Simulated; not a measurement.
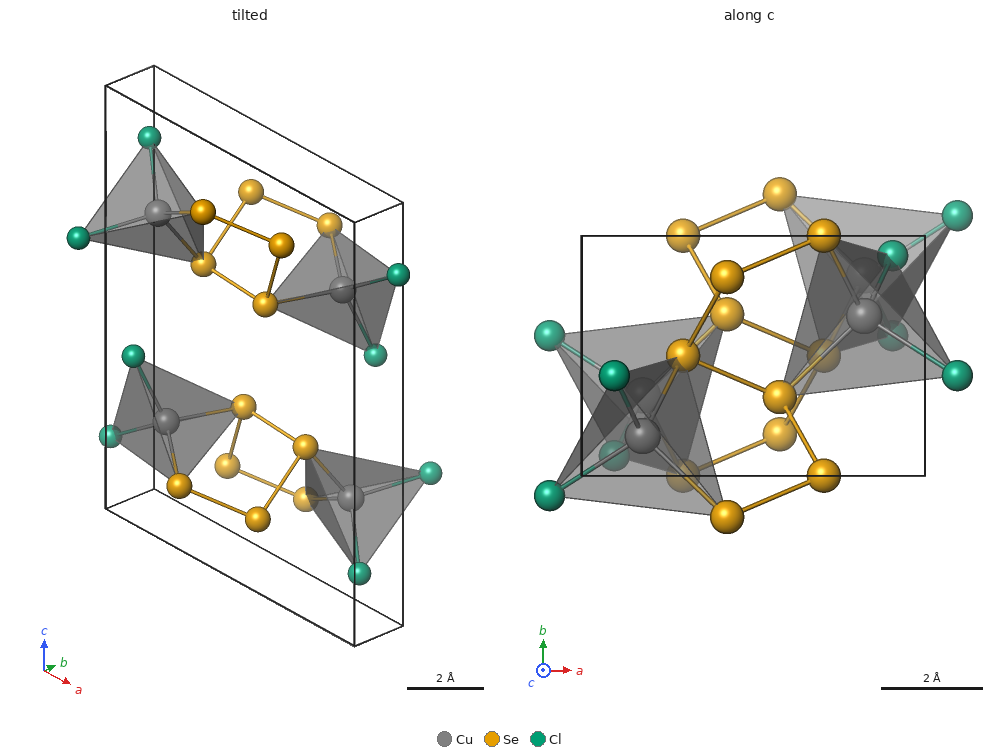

Drawn in the polyhedral manner and seen slightly off an axis and along the c axis. One conventional unit cell is framed, with atoms on its boundary repeated. A few atoms beyond the faces are included.

CuSe$_{2}$Cl, space group P2_1/c (No. 14), a = 7.678 Å, b = 4.797 Å, c = 11.318 Å, α = 90.00°, β = 116.73°, γ = 90.00°. The cell started as a structure listed in the Materials Project. Earlier steps of the study may have refined or changed the cell and positions. A calculation with the program used it as input.

This one geometry was computed with an electronic-structure code (DFT, plane waves, PAW) at five levels of theory: r2SCAN, PBE with spin-orbit coupling, HSE06, PBE and PBE0.

### Which level gives the highest pressure at this volume, and what does that say about its equilibrium volume?

Highest: PBE with spin-orbit coupling (2.8 GPa) and PBE (2.8 GPa), which points to the largest equilibrium volume. Lowest, with the smallest volume: r2SCAN (0.9 GPa), HSE06 (1.2 GPa) and PBE0 (1.0 GPa). Levels within 0.5 GPa of each other can't be told apart.

### How does the band gap change with the level of theory?

PBE with spin-orbit coupling: a gap of 0.61 eV, indirect; PBE: a gap of 0.63 eV, indirect; r2SCAN: a gap of 0.71 eV, indirect; HSE06: a gap of 1.54 eV, indirect; PBE0: a gap of 2.23 eV, indirect.

### Collect the results in a table.

| level | cutoff (eV) | k-mesh of the run's cell | gap (eV) | pressure (GPa) |
| --- | --- | --- | --- | --- |
| r2SCAN | 500 | 4×6×4 | 0.71 | 0.9 |
| PBE with spin-orbit coupling | 420 | 4×6×4 | 0.61 | 2.8 |
| HSE06 | 420 | 2×4×2 | 1.54 | 1.2 |
| PBE | 420 | 4×6×4 | 0.63 | 2.8 |
| PBE0 | 420 | 2×4×2 | 2.23 | 1.0 |

Gaps are taken on the k-mesh, the band path or extra points of each run.

Cost: 5 timed runs behind this (inputs of 16 atoms) took 7.4 s to 3.7 min of wall time each (median 48 s), on one NVIDIA H100 GPU, with 2 threads of AMD EPYC 7R13 (Zen 3). Among them: r2SCAN single point, 7.4 s; PBE band structure, 7.9 s; HSE06 single point, 1.9 min; PBE0 single point, 3.7 min. This isn't a like-for-like benchmark. The hosts were shared with other jobs. The program was a development build.
